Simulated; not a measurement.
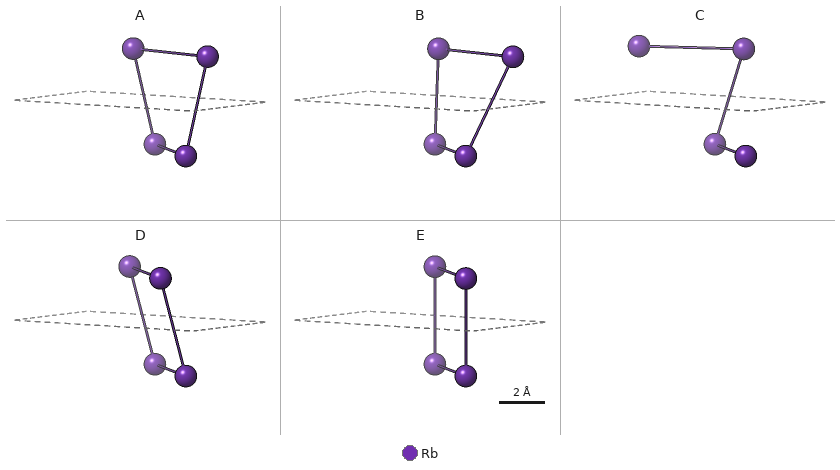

A scan of crystalline Rb (Fddd) along one coordinate. A ball-and-stick model of the layers on both sides of the dashed plane, seen from the side, nearly along that plane.

Computed with an electronic-structure code, DFT PBE, scalar-relativistic, plane waves, PAW. (plane-wave cutoff 420 eV; k-point mesh 6 × 10 × 3; occupations gaussian; smearing width 0.15 eV; no spin polarisation). Energies (free energies at the smearing named) are counted from the relaxed crystal.

**Which coordinate changes from frame to frame?**

The crystal above a cut along the (0 0 1) plane of the conventional cell (between a plane of Rb below and one of Rb above, 4.44 Å apart) is slid rigidly by fractions of an in-plane lattice vector 11.48 Å long (a generalised stacking fault). In the frames the slip is 0.00 (A), 0.10 (B), 0.20 (C), 0.40 (D), 0.50 (E). One cut stands in each cell, which starts 17.8 Å high; nothing is relaxed, and the dashed outline marks the cut. Their energies are 0.0 mJ/m², −7.4 mJ/m², −20.9 mJ/m², 2.5 mJ/m², 17.6 mJ/m².

Cost: 6 of the runs behind this (PBE single point; inputs of 8 atoms) took 70 to 79 s of wall time each (median 77 s), on 2 threads of Arm Neoverse V2. Launch command: `dft run input.yaml --threads 2 --pin off --max-ram 5120MiB --backend cpu --events-out ev --progress --plain --runs-dir out`. The hosts were shared, and the program was a development build.
